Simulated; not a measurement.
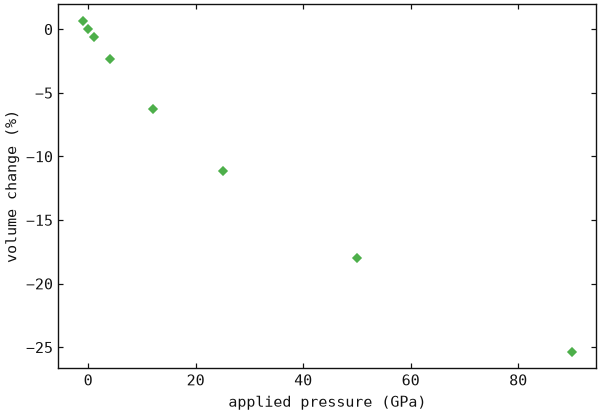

How it was computed, with an electronic-structure code: volume, enthalpy and cell of a crystal along a series of hydrostatic pressures at zero temperature, keeping its symmetry; changes are against the given cell; the k mesh follows the cell and the gap; plane waves with PAW datasets, Γ-centred k mesh. Level: r2SCAN, no spin polarisation.

- wave cutoff: 500 eV
- occupations: Gaussian
- k mesh at zero pressure: 12×12×12
- smearing width at zero pressure: 0.1 eV

The given structure:
```
CELL_PARAMETERS angstrom
-2.08300 2.08300 4.76800
2.08300 -2.08300 4.76800
2.08300 2.08300 -4.76800
ATOMIC_POSITIONS crystal
Y 0.00000 0.00000 0.00000
Si 0.36690 0.36690 0.00000
Si 0.63310 0.63310 0.00000
Ru 0.75000 0.25000 0.50000
Ru 0.25000 0.75000 0.50000
```

**Figure.** Volume change against applied pressure for YSi₂Ru₂, space group I4/mmm (No. 139).

The volume change falls from 0.64 % at applied pressure −1 GPa to −25.37 % at 90 GPa. The solid is metallic at every point.

Keep in mind: far from the equilibrium volume.

Timing: 8 timed runs behind this (inputs of 5 atoms) needed 3.8 to 5.9 min of wall time each (median 4.3 min), on one thread of Arm Neoverse V1. Among them: r2SCAN cell relaxation, 3.8 min. The hosts were shared, and the program was a development build.
